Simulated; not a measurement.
# Geometry relaxation of HfS$_{2}$ (part 1 of 2)

The run: geometry relaxation of HfS$_{2}$ (P-3m1, 3 atoms in the cell). Method and program: DFT LDA, scalar-relativistic, plane waves, PAW, no spin polarisation.

The structure derives from a Materials Project entry. It belongs to a series of runs on one base structure; here: relaxed at 25 GPa.

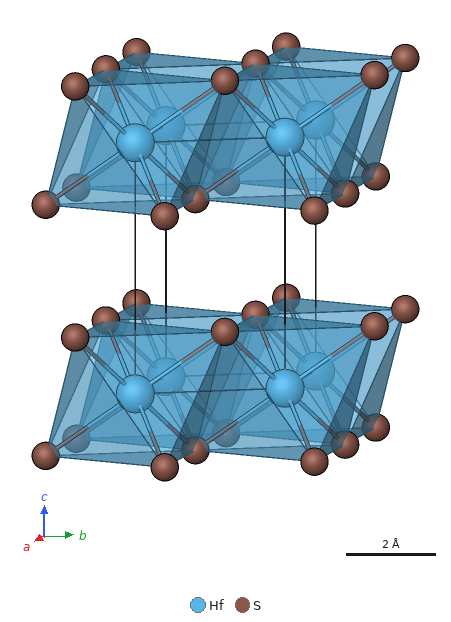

**Figure 1.** The starting structure (polyhedral view of the cell of the calculation, seen slightly off an axis; polyhedra are completed across the faces of the cell).

The input
```yaml
crystal:
  lattice:
    - [3.5559471974, 0.0, 0.0]
    - [-1.7779735987, 3.0795406075, 0.0]
    - [0.0, 0.0, 5.6805292162]
  atoms:
    - { symbol: Hf, position: [0.0, 0.0, 0.0] }
    - { symbol: S, position: [0.6666666667, 0.3333333333, 0.7454257779] }
    - { symbol: S, position: [0.3333333333, 0.6666666667, 0.2545742221] }
basis:
  ecutwfc: 420
kpoints:
  mp_grid: { grid: [12, 12, 6] }
hamiltonian:
  xc: lda
scf:
  occupations: { method: fixed }
output:
  forces: true
  stress: true
  eigenvalues: true
relax:
  adjacent_minimum: "off"
  f_tol: 0.001
  max_steps: 60
  cell: { stress_tol: 0.02, p_target: 25.0 }
```

Run on 1 thread of Arm Neoverse V1, 24 GiB of memory available, shared host.

Command:
```bash
dft run input.yaml --threads 1 --pin off --max-ram 3072MiB --backend cpu --events-out ev --progress --plain --runs-dir out
```

Log
```
Engine: dft, aarch64-unknown-linux-gnu
Pseudopotentials: kind: paw
Pseudopotential: Hf, paw, valence charge 26, recommended cutoff 420 eV (normal), Hf.paw
Pseudopotential: S, paw, valence charge 6, recommended cutoff 420 eV (normal), S.paw
Functional definition: SPW92
  exchange = slater_x
  correlation = pw_c
Crystal: 3 atoms, lattice volume = 62.206 Å³
Basis set: ecut = 420 eV, 1213 PW (Γ)
Bands: 23, of which v1, the nominal top of the filled ones, is band 19 counted from 1 (18 counted from 0)
Symmetry: 12 space group operations
Space group: P-3m1 (ITA 164), of the structure as read, at distance tolerance 4.0e-5 Å
k-points: 100 of 864
Non-local potential: Hf, projectors of the file, l = 0: 3, l = 1: 2, l = 2: 2, l = 3: 3
Non-local potential: S, projectors of the file, l = 0: 2, l = 1: 2, l = 2: 2
PAW form: soft (Blöchl's): semilocal exchange-correlation on the pseudo side does not see the compensation charge
PAW frozen core: Hf, regenerated for the run's functional, and the local potential with it (the file was generated under x = pbe(κ = 0.804, μ = 0.2195149727645171), c = pbe(β = 0.06672455060314922))
PAW frozen core: S, regenerated for the run's functional, and the local potential with it (the file was generated under x = pbe(κ = 0.804, μ = 0.2195149727645171), c = pbe(β = 0.06672455060314922))
PAW one-centre angular grid: Hf, 590 points (default); XC on 64 Gauss nodes
PAW one-centre angular grid: S, 110 points (default); XC on 64 Gauss nodes
Initial density: superposition of atomic densities (neutral atoms: chi_scale 0, normalization atom), corrected by the library's trained network
Initial wavefunctions: pseudopotential atomic-orbital guess
Functional: x = slater, c = lda
SCF iter   1: F=—  HF=-17220.694114 eV  |F-HF|=—  |Δ(HF+E_count)|=         —  Δρ=7.13e-3  dr2=5.02e-2  ethr=1.77e-3  ⟨swp⟩=4.9  Hψ=8687  notcnv=0  defer=190
preconditioner: auto → Resta (q_TF=auto, 2.513 Å⁻¹)  ε∞=5.8  [insulator: Δε(μ)=0.473 eV  Ē_g=11.724 eV  n_scr=22 (ndim 8)  ℏωp=25.8 eV  f_vac=0.032  ε∞_Penn≈5.8]
SCF iter   2: F=—  HF=-17220.684538 eV  |F-HF|=—  |Δ(HF+E_count)|=   9.58e-3  Δρ=3.11e-3  dr2=3.85e-3  ethr=1.32e-4  ⟨swp⟩=2.1  Hψ=3359  notcnv=0  defer=195
SCF iter   3: F=—  HF=-17220.683630 eV  |F-HF|=—  |Δ(HF+E_count)|=   9.08e-4  Δρ=1.34e-3  dr2=8.06e-4  ethr=1.01e-5  ⟨swp⟩=2.0  Hψ=3949  notcnv=0  defer=196
SCF iter   4: F=—  HF=-17220.683399 eV  |F-HF|=—  |Δ(HF+E_count)|=   2.30e-4  Δρ=5.75e-4  dr2=1.96e-4  ethr=2.12e-6  ⟨swp⟩=2.0  Hψ=3957  notcnv=0  defer=196
SCF iter   5: F=—  HF=-17220.683377 eV  |F-HF|=—  |Δ(HF+E_count)|=   2.27e-5  Δρ=1.12e-4  dr2=1.45e-5  ethr=5.16e-7  ⟨swp⟩=2.1  Hψ=3814  notcnv=0  defer=1
SCF iter   6: F=—  HF=-17220.683375 eV  |F-HF|=—  |Δ(HF+E_count)|=   1.21e-6  Δρ=2.68e-5  dr2=6.79e-7  ethr=3.83e-8  ⟨swp⟩=2.0  Hψ=2895  notcnv=0
SCF iter   7: F=-17220.683376 eV  HF=-17220.683376 eV  |F-HF|=1.29e-8  |Δ(HF+E_count)|=   2.18e-7  Δρ=6.47e-6  dr2=3.63e-8  ethr=2.63e-10  ⟨swp⟩=6.4  Hψ=10044  notcnv=0
SCF 1 converged in 7 iterations: F = -17220.683376 eV  dr2 = 3.63e-8
  greatest PAW one-centre occupation: 0.998 electrons in one spin orbital (limit 2), on the Hf atom at site 0 (counted from 0), in its partial waves of l = 3
relax step   1: F+E_penalty+E_count = -17220.68337555 eV  Δ(F+E_penalty+E_count) = +0.000e0 eV  max|allowed force component| = 7.505e-4 eV/Å  Δτ_max = 0.0000 Å  P = +0.004 GPa  Ω = 62.206 Å³  (7 SCF iters, dr2 threshold 1.00e-7 eV, accepted)
Crystal: 3 atoms, lattice volume = 53.797 Å³
Basis set: ecut = 420 eV, 1087 PW (Γ)
Initial density: handed on by an earlier stage of this run
Initial wavefunctions: those handed on with the density
iter 1 solved again at ethr=2.00e-3 eV; its pass at ethr=3.10e-3 eV (dr2=7.60e-1 eV) is discarded
SCF iter   1: F=—  HF=-17220.578948 eV  |F-HF|=—  |Δ(HF+E_count)|=         —  Δρ=1.79e-2  dr2=7.71e-1  ethr=2.00e-3  ⟨swp⟩=1.0  Hψ=11175  notcnv=0  defer=24
preconditioner: auto → Resta (q_TF=auto, 2.575 Å⁻¹)  ε∞=6.3  [insulator: Δε(μ)=0.004 eV  Ē_g=12.008 eV  n_scr=22 (ndim 8)  ℏωp=27.7 eV  f_vac=0.005  ε∞_Penn≈6.3]
SCF iter   2: F=—  HF=-17220.434528 eV  |F-HF|=—  |Δ(HF+E_count)|=   1.44e-1  Δρ=6.69e-3  dr2=8.23e-2  ethr=2.00e-3  ⟨swp⟩=2.0  Hψ=2982  notcnv=0  defer=179
SCF iter   3: F=—  HF=-17220.412793 eV  |F-HF|=—  |Δ(HF+E_count)|=   2.17e-2  Δρ=2.84e-3  dr2=1.17e-2  ethr=2.17e-4  ⟨swp⟩=2.0  Hψ=3891  notcnv=0  defer=195
SCF iter   4: F=—  HF=-17220.408028 eV  |F-HF|=—  |Δ(HF+E_count)|=   4.77e-3  Δρ=1.69e-3  dr2=2.34e-3  ethr=3.08e-5  ⟨swp⟩=2.1  Hψ=3899  notcnv=0  defer=195
SCF iter   5: F=—  HF=-17220.407445 eV  |F-HF|=—  |Δ(HF+E_count)|=   5.82e-4  Δρ=6.03e-4  dr2=1.77e-4  ethr=6.16e-6  ⟨swp⟩=2.0  Hψ=4027  notcnv=0  defer=196
SCF iter   6: F=—  HF=-17220.407436 eV  |F-HF|=—  |Δ(HF+E_count)|=   9.31e-6  Δρ=1.05e-4  dr2=5.51e-6  ethr=4.65e-7  ⟨swp⟩=2.2  Hψ=3890  notcnv=0  defer=144
SCF iter   7: F=—  HF=-17220.407432 eV  |F-HF|=—  |Δ(HF+E_count)|=   4.54e-6  Δρ=2.97e-5  dr2=6.25e-7  ethr=1.45e-8  ⟨swp⟩=3.4  Hψ=5077  notcnv=0  defer=144
SCF iter   8: F=-17220.407431 eV  HF=-17220.407432 eV  |F-HF|=8.03e-8  |Δ(HF+E_count)|=   6.42e-8  Δρ=1.30e-5  dr2=7.22e-8  ethr=7.89e-10  ⟨swp⟩=8.5  Hψ=12617  notcnv=0
SCF 2 converged in 8 iterations: F = -17220.407431 eV  dr2 = 7.22e-8
relax step   2: F+E_penalty+E_count = -17220.40743149 eV  Δ(F+E_penalty+E_count) = +2.759e-1 eV  max|allowed force component| = 9.875e-1 eV/Å  Δτ_max = 0.0724 Å  P = +14.691 GPa  Ω = 53.797 Å³  energy of the carried Pulay correction = +1.366e-3 eV  (8 SCF iters, dr2 threshold 3.00e-7 eV, accepted)
Crystal: 3 atoms, lattice volume = 48.864 Å³
Basis set: ecut = 420 eV, 953 PW (Γ)
iter 1 solved again at ethr=1.05e-3 eV; its pass at ethr=3.10e-3 eV (dr2=3.99e-1 eV) is discarded
SCF iter   1: F=—  HF=-17220.120862 eV  |F-HF|=—  |Δ(HF+E_count)|=         —  Δρ=1.41e-2  dr2=4.01e-1  ethr=1.05e-3  ⟨swp⟩=1.0  Hψ=11328  notcnv=0  defer=57
preconditioner: auto → Resta (q_TF=auto, 2.616 Å⁻¹)  ε∞=6.7  [insulator: Δε(μ)=0.003 eV  Ē_g=12.173 eV  n_scr=22 (ndim 8)  ℏωp=29.1 eV  f_vac=0.000  ε∞_Penn≈6.7]
SCF iter   2: F=—  HF=-17220.045138 eV  |F-HF|=—  |Δ(HF+E_count)|=   7.57e-2  Δρ=5.87e-3  dr2=4.56e-2  ethr=1.05e-3  ⟨swp⟩=2.0  Hψ=2982  notcnv=0  defer=182
SCF iter   3: F=—  HF=-17220.033047 eV  |F-HF|=—  |Δ(HF+E_count)|=   1.21e-2  Δρ=2.29e-3  dr2=5.64e-3  ethr=1.20e-4  ⟨swp⟩=2.0  Hψ=3805  notcnv=0  defer=195
SCF iter   4: F=—  HF=-17220.031274 eV  |F-HF|=—  |Δ(HF+E_count)|=   1.77e-3  Δρ=1.32e-3  dr2=8.98e-4  ethr=1.48e-5  ⟨swp⟩=3.0  Hψ=4140  notcnv=0  defer=197
SCF iter   5: F=—  HF=-17220.030889 eV  |F-HF|=—  |Δ(HF+E_count)|=   3.84e-4  Δρ=4.93e-4  dr2=9.03e-5  ethr=2.36e-6  ⟨swp⟩=2.0  Hψ=3909  notcnv=0  defer=194
SCF iter   6: F=—  HF=-17220.030873 eV  |F-HF|=—  |Δ(HF+E_count)|=   1.63e-5  Δρ=8.47e-5  dr2=3.01e-6  ethr=2.38e-7  ⟨swp⟩=2.4  Hψ=3701  notcnv=0  defer=102
SCF iter   7: F=—  HF=-17220.030874 eV  |F-HF|=—  |Δ(HF+E_count)|=   5.55e-7  Δρ=2.39e-5  dr2=3.04e-7  ethr=7.89e-10  ⟨swp⟩=8.5  Hψ=14490  notcnv=0
SCF iter   8: F=-17220.030874 eV  HF=-17220.030874 eV  |F-HF|=1.28e-8  |Δ(HF+E_count)|=   1.11e-7  Δρ=6.39e-6  dr2=1.93e-8  ethr=7.89e-10  ⟨swp⟩=5.1  Hψ=9333  notcnv=0
SCF 3 converged in 8 iterations: F = -17220.030874 eV  dr2 = 1.93e-8
relax step   3: F+E_penalty+E_count = -17220.03087357 eV  Δ(F+E_penalty+E_count) = +3.766e-1 eV  max|allowed force component| = 4.572e-1 eV/Å  Δτ_max = 0.1192 Å  P = +22.484 GPa  Ω = 48.864 Å³  energy of the carried Pulay correction = +2.270e-3 eV  (8 SCF iters, dr2 threshold 3.00e-7 eV, accepted)
Crystal: 3 atoms, lattice volume = 46.877 Å³
Basis set: ecut = 420 eV, 929 PW (Γ)
iter 1 solved again at ethr=3.05e-4 eV; its pass at ethr=3.10e-3 eV (dr2=1.16e-1 eV) is discarded
SCF iter   1: F=—  HF=-17219.772107 eV  |F-HF|=—  |Δ(HF+E_count)|=         —  Δρ=7.80e-3  dr2=1.17e-1  ethr=3.05e-4  ⟨swp⟩=1.0  Hψ=11106  notcnv=0  defer=158
preconditioner: auto → Resta (q_TF=auto, 2.634 Å⁻¹)  ε∞=5.2  [insulator: Δε(μ)=0.005 eV  Ē_g=15.869 eV  n_scr=22 (ndim 8)  ℏωp=32.5 eV  f_vac=0.000  ε∞_Penn≈5.2]
SCF iter   2: F=—  HF=-17219.750214 eV  |F-HF|=—  |Δ(HF+E_count)|=   2.19e-2  Δρ=2.92e-3  dr2=6.90e-3  ethr=3.05e-4  ⟨swp⟩=2.2  Hψ=3046  notcnv=0  defer=198
SCF iter   3: F=—  HF=-17219.748224 eV  |F-HF|=—  |Δ(HF+E_count)|=   1.99e-3  Δρ=1.33e-3  dr2=1.50e-3  ethr=1.82e-5  ⟨swp⟩=2.0  Hψ=3845  notcnv=0  defer=197
SCF iter   4: F=—  HF=-17219.747815 eV  |F-HF|=—  |Δ(HF+E_count)|=   4.08e-4  Δρ=6.75e-4  dr2=1.99e-4  ethr=3.94e-6  ⟨swp⟩=2.1  Hψ=3926  notcnv=0  defer=197
SCF iter   5: F=—  HF=-17219.747725 eV  |F-HF|=—  |Δ(HF+E_count)|=   9.06e-5  Δρ=2.44e-4  dr2=2.03e-5  ethr=5.25e-7  ⟨swp⟩=2.0  Hψ=3800  notcnv=0  defer=146
SCF iter   6: F=—  HF=-17219.747723 eV  |F-HF|=—  |Δ(HF+E_count)|=   1.76e-6  Δρ=4.17e-5  dr2=6.32e-7  ethr=5.35e-8  ⟨swp⟩=2.3  Hψ=3741  notcnv=0  defer=148
SCF iter   7: F=-17219.747723 eV  HF=-17219.747723 eV  |F-HF|=1.14e-7  |Δ(HF+E_count)|=   4.55e-8  Δρ=9.28e-6  dr2=4.30e-8  ethr=7.89e-10  ⟨swp⟩=8.8  Hψ=14237  notcnv=0
SCF 4 converged in 7 iterations: F = -17219.747723 eV  dr2 = 4.30e-8
relax step   4: F+E_penalty+E_count = -17219.74772296 eV  Δ(F+E_penalty+E_count) = +2.832e-1 eV  max|allowed force component| = 1.401e-1 eV/Å  Δτ_max = 0.0616 Å  P = +26.226 GPa  Ω = 46.877 Å³  energy of the carried Pulay correction = +2.657e-3 eV  (7 SCF iters, dr2 threshold 3.00e-7 eV, accepted)
Crystal: 3 atoms, lattice volume = 47.368 Å³
iter 1 solved again at ethr=1.25e-5 eV; its pass at ethr=3.10e-3 eV (dr2=4.77e-3 eV) is discarded
SCF iter   1: F=—  HF=-17219.830439 eV  |F-HF|=—  |Δ(HF+E_count)|=         —  Δρ=1.74e-3  dr2=4.73e-3  ethr=1.25e-5  ⟨swp⟩=2.0  Hψ=11050  notcnv=0  defer=196
preconditioner: auto → Resta (q_TF=auto, 2.630 Å⁻¹)  ε∞=5.2  [insulator: Δε(μ)=0.016 eV  Ē_g=15.801 eV  n_scr=22 (ndim 8)  ℏωp=32.4 eV  f_vac=0.000  ε∞_Penn≈5.2]
SCF iter   2: F=—  HF=-17219.829496 eV  |F-HF|=—  |Δ(HF+E_count)|=   9.43e-4  Δρ=8.75e-4  dr2=5.54e-4  ethr=1.24e-5  ⟨swp⟩=2.1  Hψ=3012  notcnv=0  defer=197
SCF iter   3: F=—  HF=-17219.829339 eV  |F-HF|=—  |Δ(HF+E_count)|=   1.57e-4  Δρ=3.31e-4  dr2=9.40e-5  ethr=1.46e-6  ⟨swp⟩=2.0  Hψ=3723  notcnv=0  defer=145
SCF iter   4: F=—  HF=-17219.829305 eV  |F-HF|=—  |Δ(HF+E_count)|=   3.37e-5  Δρ=1.69e-4  dr2=1.16e-5  ethr=2.47e-7  ⟨swp⟩=2.0  Hψ=4156  notcnv=0  defer=23
SCF iter   5: F=—  HF=-17219.829301 eV  |F-HF|=—  |Δ(HF+E_count)|=   4.71e-6  Δρ=5.83e-5  dr2=1.15e-6  ethr=3.05e-8  ⟨swp⟩=2.0  Hψ=3747  notcnv=0  defer=23
SCF iter   6: F=-17219.829301 eV  HF=-17219.829301 eV  |F-HF|=9.32e-9  |Δ(HF+E_count)|=   2.35e-8  Δρ=9.53e-6  dr2=4.01e-8  ethr=7.89e-10  ⟨swp⟩=8.0  Hψ=12817  notcnv=0
SCF 5 converged in 6 iterations: F = -17219.829301 eV  dr2 = 4.01e-8
relax step   5: F+E_penalty+E_count = -17219.82930075 eV  Δ(F+E_penalty+E_count) = -8.158e-2 eV  max|allowed force component| = 2.009e-2 eV/Å  Δτ_max = 0.0137 Å  P = +24.719 GPa  Ω = 47.368 Å³  energy of the carried Pulay correction = +2.557e-3 eV  (6 SCF iters, dr2 threshold 3.00e-7 eV, accepted)
Crystal: 3 atoms, lattice volume = 47.367 Å³
iter 1 solved again at ethr=5.01e-7 eV; its pass at ethr=3.10e-3 eV (dr2=1.90e-4 eV) is discarded
SCF iter   1: F=—  HF=-17219.829815 eV  |F-HF|=—  |Δ(HF+E_count)|=         —  Δρ=4.55e-4  dr2=1.70e-4  ethr=5.01e-7  ⟨swp⟩=2.4  Hψ=10778  notcnv=0  defer=194
preconditioner: auto → Resta (q_TF=auto, 2.630 Å⁻¹)  ε∞=5.2  [insulator: Δε(μ)=0.000 eV  Ē_g=15.811 eV  n_scr=22 (ndim 8)  ℏωp=32.4 eV  f_vac=0.000  ε∞_Penn≈5.2]
SCF iter   2: F=—  HF=-17219.829783 eV  |F-HF|=—  |Δ(HF+E_count)|=   3.26e-5  Δρ=1.76e-4  dr2=7.82e-6  ethr=4.46e-7  ⟨swp⟩=2.0  Hψ=2854  notcnv=0  defer=194
SCF iter   3: F=—  HF=-17219.829782 eV  |F-HF|=—  |Δ(HF+E_count)|=   1.13e-6  Δρ=8.60e-5  dr2=1.96e-6  ethr=2.06e-8  ⟨swp⟩=2.3  Hψ=3804  notcnv=0  defer=194
SCF iter   4: F=—  HF=-17219.829781 eV  |F-HF|=—  |Δ(HF+E_count)|=   2.89e-7  Δρ=3.75e-5  dr2=4.71e-7  ethr=5.15e-9  ⟨swp⟩=2.0  Hψ=3767  notcnv=0  defer=195
SCF iter   5: F=-17219.829781 eV  HF=-17219.829781 eV  |F-HF|=1.52e-8  |Δ(HF+E_count)|=   1.51e-7  Δρ=8.06e-6  dr2=2.42e-8  ethr=7.89e-10  ⟨swp⟩=9.1  Hψ=14031  notcnv=0
SCF 6 converged in 5 iterations: F = -17219.829781 eV  dr2 = 2.42e-8
relax step   6: F+E_penalty+E_count = -17219.82978107 eV  Δ(F+E_penalty+E_count) = -4.803e-4 eV  max|allowed force component| = 1.001e-2 eV/Å  Δτ_max = 0.0013 Å  P = +24.977 GPa  Ω = 47.367 Å³  energy of the carried Pulay correction = +2.559e-3 eV  (5 SCF iters, dr2 threshold 3.00e-7 eV, accepted)
Crystal: 3 atoms, lattice volume = 47.345 Å³
iter 1 solved again at ethr=6.67e-8 eV; its pass at ethr=3.10e-3 eV (dr2=2.53e-5 eV) is discarded
SCF iter   1: F=—  HF=-17219.826351 eV  |F-HF|=—  |Δ(HF+E_count)|=         —  Δρ=1.12e-4  dr2=2.40e-5  ethr=6.67e-8  ⟨swp⟩=2.2  Hψ=9233  notcnv=0  defer=2
preconditioner: auto → Resta (q_TF=auto, 2.630 Å⁻¹)  ε∞=5.2  [insulator: Δε(μ)=0.012 eV  Ē_g=15.814 eV  n_scr=22 (ndim 8)  ℏωp=32.4 eV  f_vac=0.000  ε∞_Penn≈5.2]
SCF iter   2: F=—  HF=-17219.826349 eV  |F-HF|=—  |Δ(HF+E_count)|=   2.49e-6  Δρ=3.85e-5  dr2=1.09e-6  ethr=6.32e-8  ⟨swp⟩=2.0  Hψ=2826  notcnv=0
SCF iter   3: F=—  HF=-17219.826347 eV  |F-HF|=—  |Δ(HF+E_count)|=   2.07e-6  Δρ=1.82e-5  dr2=2.63e-7  ethr=2.87e-9  ⟨swp⟩=2.1  Hψ=3927  notcnv=0
SCF iter   4: F=—  HF=-17219.826347 eV  |F-HF|=—  |Δ(HF+E_count)|=   1.05e-7  Δρ=1.25e-5  dr2=7.38e-8  ethr=6.91e-10  ⟨swp⟩=2.0  Hψ=3731  notcnv=0
SCF iter   5: F=-17219.826347 eV  HF=-17219.826347 eV  |F-HF|=2.37e-9  |Δ(HF+E_count)|=   1.48e-8  Δρ=2.77e-6  dr2=2.69e-9  ethr=1.65e-11  ⟨swp⟩=5.9  Hψ=13699  notcnv=0
SCF 7 converged in 5 iterations: F = -17219.826347 eV  dr2 = 2.69e-9
relax step   7: F+E_penalty+E_count = -17219.82634650 eV  Δ(F+E_penalty+E_count) = +3.435e-3 eV  max|allowed force component| = 2.194e-4 eV/Å  Δτ_max = 0.0008 Å  P = +24.998 GPa  Ω = 47.345 Å³  energy of the carried Pulay correction = +2.563e-3 eV  (5 SCF iters, dr2 threshold 6.27e-9 eV, accepted)
Initial wavefunctions: pseudopotential atomic-orbital guess (no wavefunctions were taken with the density)
iter 1 solved again at ethr=1.28e-7 eV; its pass at ethr=3.10e-3 eV (dr2=4.86e-5 eV) is discarded
SCF iter   1: F=—  HF=-17219.824348 eV  |F-HF|=—  |Δ(HF+E_count)|=         —  Δρ=2.51e-4  dr2=2.77e-6  ethr=1.28e-7  ⟨swp⟩=3.0  Hψ=15118  notcnv=0  defer=197
preconditioner: auto → Resta (q_TF=auto, 2.630 Å⁻¹)  ε∞=5.2  [insulator: Δε(μ)=0.014 eV  Ē_g=15.814 eV  n_scr=22 (ndim 8)  ℏωp=32.4 eV  f_vac=0.000  ε∞_Penn≈5.2]
SCF iter   2: F=—  HF=-17219.824344 eV  |F-HF|=—  |Δ(HF+E_count)|=   4.34e-6  Δρ=1.52e-4  dr2=3.58e-6  ethr=7.29e-9  ⟨swp⟩=2.9  Hψ=4455  notcnv=0  defer=127
SCF iter   3: F=—  HF=-17219.824344 eV  |F-HF|=—  |Δ(HF+E_count)|=   4.90e-7  Δρ=8.45e-5  dr2=5.37e-7  ethr=7.29e-9  ⟨swp⟩=2.0  Hψ=4036  notcnv=0  defer=124
SCF iter   4: F=—  HF=-17219.824344 eV  |F-HF|=—  |Δ(HF+E_count)|=   9.38e-8  Δρ=2.61e-5  dr2=6.85e-8  ethr=1.41e-9  ⟨swp⟩=2.2  Hψ=4211  notcnv=0  defer=124
SCF iter   5: F=—  HF=-17219.824344 eV  |F-HF|=—  |Δ(HF+E_count)|=   9.81e-9  Δρ=4.84e-6  dr2=1.65e-9  ethr=1.80e-10  ⟨swp⟩=2.1  Hψ=3665  notcnv=0  defer=125
SCF iter   6: F=—  HF=-17219.824344 eV  |F-HF|=—  |Δ(HF+E_count)|=   1.63e-9  Δρ=7.62e-7  dr2=3.24e-11  ethr=4.34e-12  ⟨swp⟩=2.1  Hψ=4081  notcnv=0  defer=125
SCF iter   7: F=-17219.824344 eV  HF=-17219.824344 eV  |F-HF|=3.64e-12  |Δ(HF+E_count)|=  2.91e-11  Δρ=1.08e-7  dr2=1.15e-12  ethr=1.00e-12  ⟨swp⟩=8.1  Hψ=12963  notcnv=0
SCF 8 converged in 7 iterations: F = -17219.824344 eV  dr2 = 1.15e-12
```

Time and hardware: the LDA cell relaxation behind this (3 atoms in its input) took 76 s of wall time on one thread of Arm Neoverse V1. The machine was shared with other jobs. The program was a development build.
